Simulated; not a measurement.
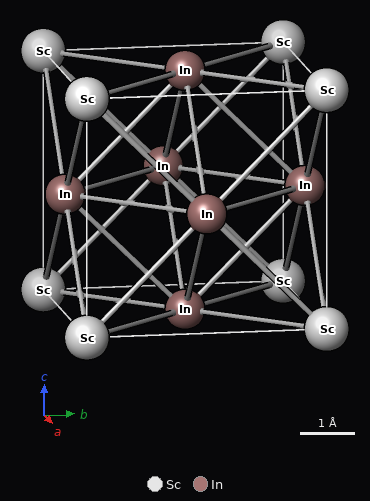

Phonons of a crystal of ScIn₃, at the zone centre. Style: ball-and-stick. Shown: the cell of the calculation, slightly off an axis.

The calculation used DFT PBE, scalar-relativistic, plane waves, PAW. Set-up: plane-wave cutoff 420 eV; k-point mesh 10 × 10 × 10; occupations fermi dirac; smearing width 0.15 eV; no spin polarisation.

The frequencies depend somewhat on the k-mesh and the smearing.

Which optical modes does it have, at what frequencies, and is it stable there?

The calculation's cell holds 4 atoms, so there are 9 optical modes, in 3 levels. The optical modes span T₂u + 2T₁u. No level is unstable.

```
level  symmetry  frequency (cm⁻¹)         activity
    1       T₂u                84           silent
    2       T₁u               110  infrared-active
    3       T₁u               175  infrared-active
```

The crystal is a metal, so free carriers screen the infrared response.

The displacement patterns (one member of each degenerate set):

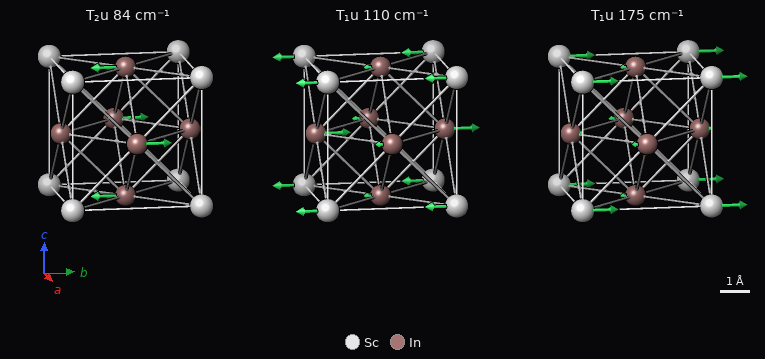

Cost: the PBE phonon run behind this took 21 min (wall time) on one thread of Intel Xeon at 2.7 GHz, with a peak memory of 1.7 GiB. Launch command: `dft run input.yaml --threads 1 --pin off --max-ram 2560MiB --backend cpu --events-out ev --progress --plain --runs-dir out`. The host was shared, and the program was a development build.
